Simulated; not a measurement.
The coordinates of a crystal:

```
CELL_PARAMETERS angstrom
4.57956 0.00000 0.00000
-2.28978 3.96601 0.00000
0.00000 0.00000 6.60944
ATOMIC_POSITIONS crystal
W 0.50000 0.00000 0.00000
W 0.50000 0.50000 0.66667
W 0.00000 0.50000 0.33333
Si 0.16358 0.32715 0.00000
Si 0.83642 0.16358 0.66667
Si 0.67285 0.83642 0.33333
Si 0.83642 0.67285 0.00000
Si 0.16358 0.83642 0.66667
Si 0.32715 0.16358 0.33333
```

### Give a crystallographic description of this input.

It has the composition Si2W. The lattice is primitive hexagonal and the space group P6_422 (No. 181). The cell has 9 atoms, namely 6 Si, 3 W. Coordination numbers (contacts within bonding distance): Si 10 and W 10. Some metal-metal contacts may not be counted.

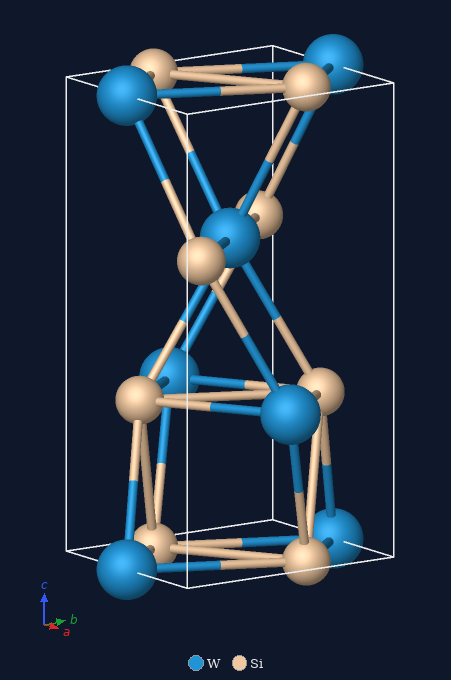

Structure drawing (ball-and-stick), viewed slightly off an axis. The conventional unit cell is drawn as a box.

The cell started as a structure as deposited in the Crystallography Open Database, with elements exchanged, so it need not be a known form of the compound. What is shown is the relaxed result from DFT r2SCAN, scalar-relativistic, plane waves, PAW.

Timing: the r2SCAN cell relaxation behind this (9 atoms in its input) needed 12 min (wall time) on 2 threads of AMD EPYC (Zen 3), with a peak memory of 0.86 GiB. The command was `dft run input.yaml --threads 2 --pin off --max-ram 5120MiB --backend cpu --events-out ev --progress --plain --runs-dir out`. The host was shared, and the program was a development build.
